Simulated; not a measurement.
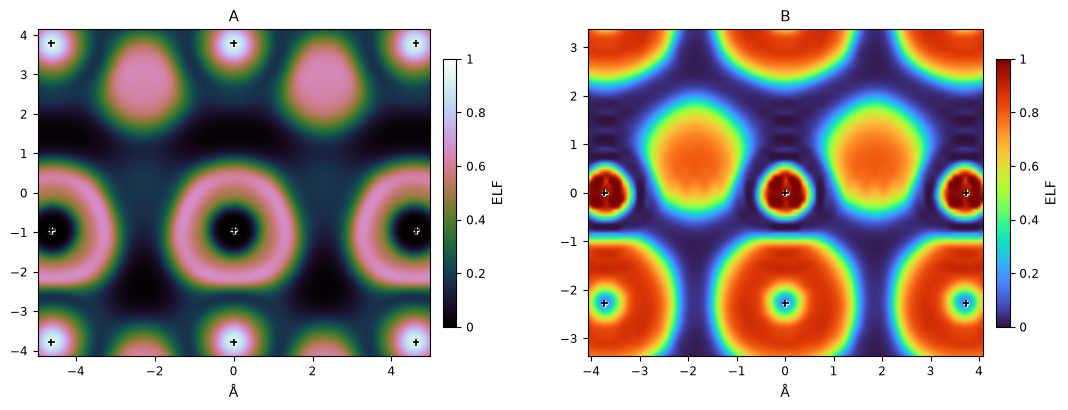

The electron localisation function of 2 systems, each on a plane through atoms (crosses mark nuclei in the plane).

The calculation used DFT LDA, scalar-relativistic, plane waves, PAW.

System 1: LiCl, the (100) plane of the conventional cell. Space group P6₃mc; a structure from a database of computed crystals, not necessarily the ambient phase; changed on purpose from its base cell (strain -0.050 along x and y, -0.050 along z, atoms carried along).

```
Li Cl
1.0
     3.72864    0.00000    0.00000
    -1.86432    3.22910    0.00000
     0.00000    0.00000    6.03930
Li Cl
2 2
Direct
  0.66667 0.33333 0.87602
  0.33333 0.66667 0.37602
  0.66667 0.33333 0.49898
  0.33333 0.66667 0.99898
```

System 2: CdTe, the (010) plane of the conventional cell. Space group P6₃mc; a structure from a database of computed crystals, not necessarily the ambient phase; changed on purpose from its base cell (functional LDA, strained and moved within the space group); computed pressure about −3 GPa in this cell.

```
CELL_PARAMETERS angstrom
4.62196 0.00000 0.00000
-2.31098 4.00274 0.00000
0.00000 0.00000 7.58388
ATOMIC_POSITIONS crystal
Cd 0.33333 0.66667 0.00036
Cd 0.66667 0.33333 0.50036
Te 0.33333 0.66667 0.37464
Te 0.66667 0.33333 0.87464
```

Question: Which map belongs to which system?

Answer: Panel A is system 2, CdTe: the plane holds Cd and Te. Cd–Te (2.84 Å): the ELF is about 0.50 at the midpoint. Panel B is system 1, LiCl: the plane holds Li and Cl. Li–Cl (2.28 Å): the ELF peaks at about 0.90 in the valence shell of Cl, 0.7 Å from its nucleus, and falls to about 0 next to Li (a closed-shell, largely ionic contact).

Run times: of two timed runs behind this (LDA single point; inputs of 4 atoms), the shorter took 8.5 s of wall time and the longer 65 s, on one thread (processor not recorded). Launch command of the longer: `dft run input.yaml --threads 1 --pin off --max-ram 1331MiB --backend cpu --events-out ev --progress --plain --runs-dir out`. The program was a development build.
